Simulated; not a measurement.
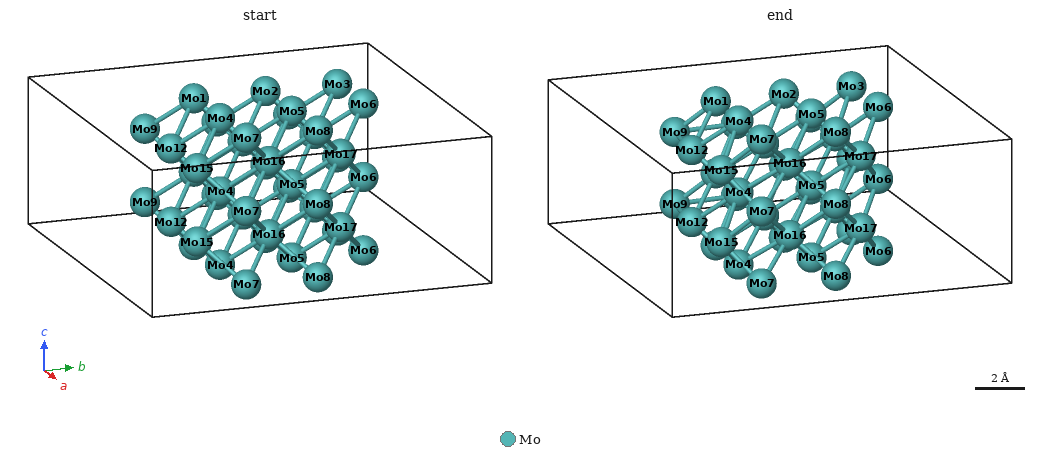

The structure of a wire of composition Mo before (left) and after (right) a relaxation, at one scale.

A ball-and-stick model of the 2 repeat of the cell, with the vacuum cut short (origin shifted), seen slightly off an axis.

Case: wire along [0 0 1], 17 atoms a period.

Computed with DFT PBEsol, scalar-relativistic, plane waves, PAW. (plane-wave cutoff 420 eV; k-point mesh 1 × 1 × 17; occupations gaussian; smearing width 0.05 eV; no spin polarisation; cell relaxed at fixed a, b, alpha, beta, gamma; force threshold 0.02 eV/Å; at most 45 steps)

Describe what moved and what it gained.

A Mo atom moves most relative to the structure's centre: 0.44 Å. Along the periodic axis the drawn cell goes c 6.259 → 6.143 Å (−1.9 %). Among the contacts that change: Mo–Mo 3.129 → 2.783 Å, Mo–Mo 2.710 → 2.392 Å, Mo–Mo 3.129 → 2.906 Å, Mo–Mo 2.710 → 2.541 Å. Among the angles between lasting bonds that change: Mo–Mo–Mo 70.5° → 79.9°, Mo–Mo–Mo 70.5° → 79.2°, Mo–Mo–Mo 109.5° → 117.5°. Over 6 accepted moves (8 points after the start) the energy falls by 3.509 eV per cell of the calculation. Largest force component: 2.9 eV/Å at the start, 0.0077 eV/Å at the end. The line search rejected the trial step at point 3 of the run, counted from 0. At 1 point the geometry stayed and the basis and grid were re-selected for the new cell (energy shift of 0.8 meV per cell of the calculation at most each time).

Timing: the PBEsol cell relaxation behind this (17 atoms in its input) took 8.8 min (wall time) on 4 threads of Arm Neoverse V1, with a peak memory of 2.8 GiB. Command: `dft run input.yaml --threads 4 --pin off --max-ram 11264MiB --backend cpu --events-out ev --progress --plain --runs-dir out`. The host was shared, so the time is rough. The program was a development build.
